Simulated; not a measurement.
Input file:

```
crystal:
  lattice:
    - [5.8560251001, 0.0, 0.0]
    - [-2.9280125501, 5.0714665019, 0.0]
    - [0.0, 0.0, 14.3442734162]
  atoms:
    - { symbol: Ti, position: [0.0, 0.5, 1.0] }
    - { symbol: Ti, position: [0.6666666667, 0.8333333333, 0.1666666667] }
    - { symbol: Ti, position: [0.3333333333, 0.1666666667, 0.3333333333] }
    - { symbol: Ti, position: [0.5, 0.0, 0.0] }
    - { symbol: Ti, position: [0.1666666667, 0.3333333333, 0.1666666667] }
    - { symbol: Ti, position: [0.8333333333, 0.6666666667, 0.3333333333] }
    - { symbol: Ti, position: [0.5, 0.5, 0.0] }
    - { symbol: Ti, position: [0.8333333333, 0.1666666667, 0.3333333333] }
    - { symbol: Ti, position: [0.1666666667, 0.8333333333, 0.1666666667] }
    - { symbol: Al, position: [0.0, 0.0, 0.0] }
    - { symbol: Al, position: [0.6666666667, 0.3333333333, 0.1666666667] }
    - { symbol: Al, position: [0.3333333333, 0.6666666667, 0.3333333333] }
    - { symbol: C, position: [0.3333333333, 0.6666666667, 0.0833333333] }
    - { symbol: C, position: [0.0, 0.0, 0.25] }
    - { symbol: C, position: [0.6666666667, 0.3333333333, 0.4166666667] }
    - { symbol: Ti, position: [0.0, 0.5, 0.5] }
    - { symbol: Ti, position: [0.6666666667, 0.8333333333, 0.8333333333] }
    - { symbol: Ti, position: [0.3333333333, 0.1666666667, 0.6666666667] }
    - { symbol: Ti, position: [0.1666666667, 0.3333333333, 0.8333333333] }
    - { symbol: Ti, position: [0.8333333333, 0.6666666667, 0.6666666667] }
    - { symbol: Ti, position: [0.8333333333, 0.1666666667, 0.6666666667] }
    - { symbol: Ti, position: [0.1666666667, 0.8333333333, 0.8333333333] }
    - { symbol: Al, position: [0.6666666667, 0.3333333333, 0.8333333333] }
    - { symbol: Al, position: [0.3333333333, 0.6666666667, 0.6666666667] }
    - { symbol: C, position: [0.3333333333, 0.6666666667, 0.9166666667] }
    - { symbol: C, position: [0.0, 0.0, 0.75] }
    - { symbol: C, position: [0.6666666667, 0.3333333333, 0.5833333333] }
    - { symbol: Ti, position: [0.5, 0.0, 0.5] }
    - { symbol: Ti, position: [0.5, 0.5, 0.5] }
    - { symbol: Al, position: [1.0, 0.0, 0.5] }
basis:
  ecutwfc: 420
kpoints:
  mp_grid: { grid: [6, 6, 3] }
hamiltonian:
  xc: pbesol
scf:
  occupations: { method: gaussian, width: 0.1 }
output:
  forces: true
  stress: true
  eigenvalues: true
  populations: true
  write_density: true
  write_potential: true
  elf: true
  volumetric_format: npy
relax:
  adjacent_minimum: "off"
  f_tol: 0.02
  max_steps: 60
  cell: { fix: [a, b, alpha, beta, gamma], stress_tol: 0.1 }
```

Command:

```sh
dft run input.yaml --threads 4 --pin off --max-ram 11264MiB --backend cpu --events-out ev --progress --plain --runs-dir out
```

The fields are those of the run's last geometry, not of the input's.

Computed without spin polarisation.

The calculation used DFT PBEsol, scalar-relativistic, plane waves, PAW.

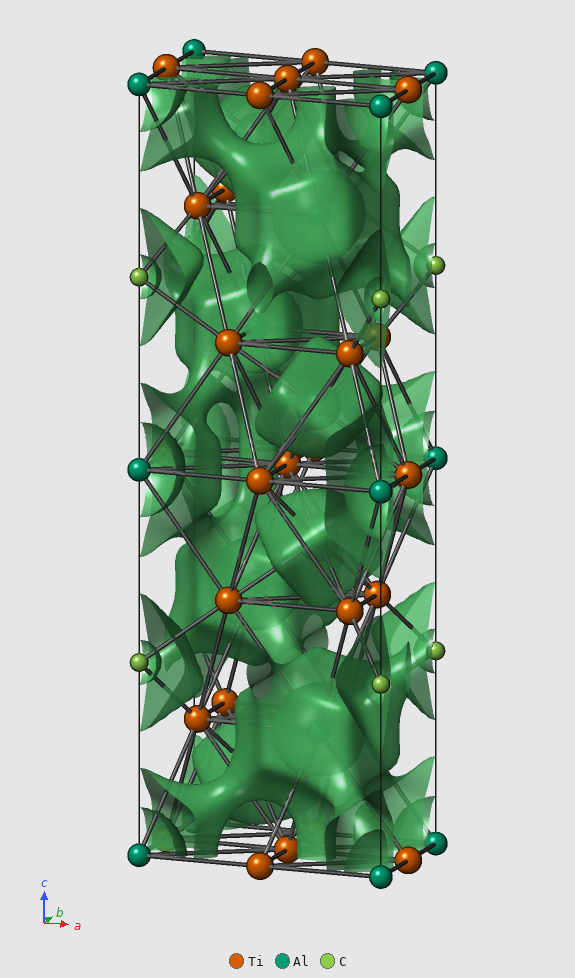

Ti3AlC (interface cell). Isosurface of the ELF at 0.55 (green), seen slightly off an axis. Only the valence region is drawn (cores and ρ < 0.01 e/Å³ removed). Sticks mark near contacts.

In a PAW calculation such maps are meaningful between the atoms, not at the nuclei.

Where are the electrons localised?

Answer. The surface consists of six regions wrapped around C (the valence shell of each) and one network that runs through the whole crystal, counted in one cell of 30 atoms. Any copies at cell faces, edges or corners count once.

Values along some short contacts:
Ti–C (2.05 Å): the ELF peaks at about 0.75 in the valence shell of C, 0.6 Å from its nucleus, and is about 0.20 at the midpoint. Ti–Al (2.91 Å): the ELF is about 0.35 at the midpoint.

A run of the PBEsol cell relaxation behind this (30 atoms in its input) took 52 s of wall time on 4 threads of Intel Xeon 6975P-C (Granite Rapids), with a peak memory of 2.2 GiB. The host was shared with other jobs. The program was a development build.
